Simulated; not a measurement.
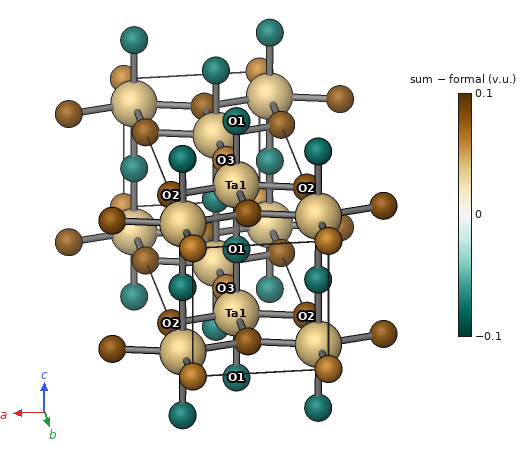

Atoms of Ta$_{2}$O$_{5}$ (Cmmm, No. 65) coloured by their computed bond-valence sum less the size of their formal valence (view from a free direction).

Bond valence s = exp((R0 − d)/b), R0 fitted to published crystal structures with b = 0.37 Å; R0 in Å: Ta5+–O 1.909.

The cell is taken from the input geometry of an electronic-structure calculation (not necessarily at equilibrium).

```xyz
14
Lattice="3.8380 0.0000 0.0000 0.0000 13.0338 0.0000 0.0000 0.0000 3.8579" Properties=species:S:1:pos:R:3 pbc="T T T"
Ta    1.9190    8.4162    0.0000
Ta    1.9190    4.6177    0.0000
O     1.9190    8.4652    1.9289
O     1.9190    4.5686    1.9289
O     0.0000    8.9295    0.0000
O     0.0000    4.1043    0.0000
O     1.9190    6.5169    0.0000
Ta    0.0000    1.8993    0.0000
Ta    0.0000   11.1346    0.0000
O     0.0000    1.9483    1.9289
O     0.0000   11.0856    1.9289
O     1.9190    2.4126    0.0000
O     1.9190   10.6212    0.0000
O     0.0000    0.0000    0.0000
```

Site labels: Ta1 at 0.500, 0.646, 0.000; O1 at 0.500, 0.649, 0.500; O2 at 0.000, 0.685, 0.000; O3 at 0.500, 0.500, 0.000.

Give the sums of all sites.

```csv
site,"x, y, z",formal valence,bond-valence sum,difference
Ta1,"0.500, 0.646, 0.000",+5,5.04,0.04
O1,"0.500, 0.649, 0.500",−2,1.92,-0.08
O2,"0.000, 0.685, 0.000",−2,2.08,0.08
O3,"0.500, 0.500, 0.000",−2,2.07,0.07
```

Is the structure strained by this measure?

The global instability index (root mean square of the differences over all atoms) is 0.07 v.u.: little strain. The cell was not relaxed for this table, and a volume that is off by a few per cent shifts all sums together.

Timing: the r2SCAN dynamics run behind this (28 atoms in its input) was stopped at its time limit after 7.6 min of wall time on 4 threads of Arm Neoverse N1, with a peak memory of 2.5 GiB. The command was `dft run input.yaml --threads 4 --pin off --max-ram 4608MiB --backend cpu --events-out ev --progress --plain --runs-dir out`. The host was shared, and the program was a development build.
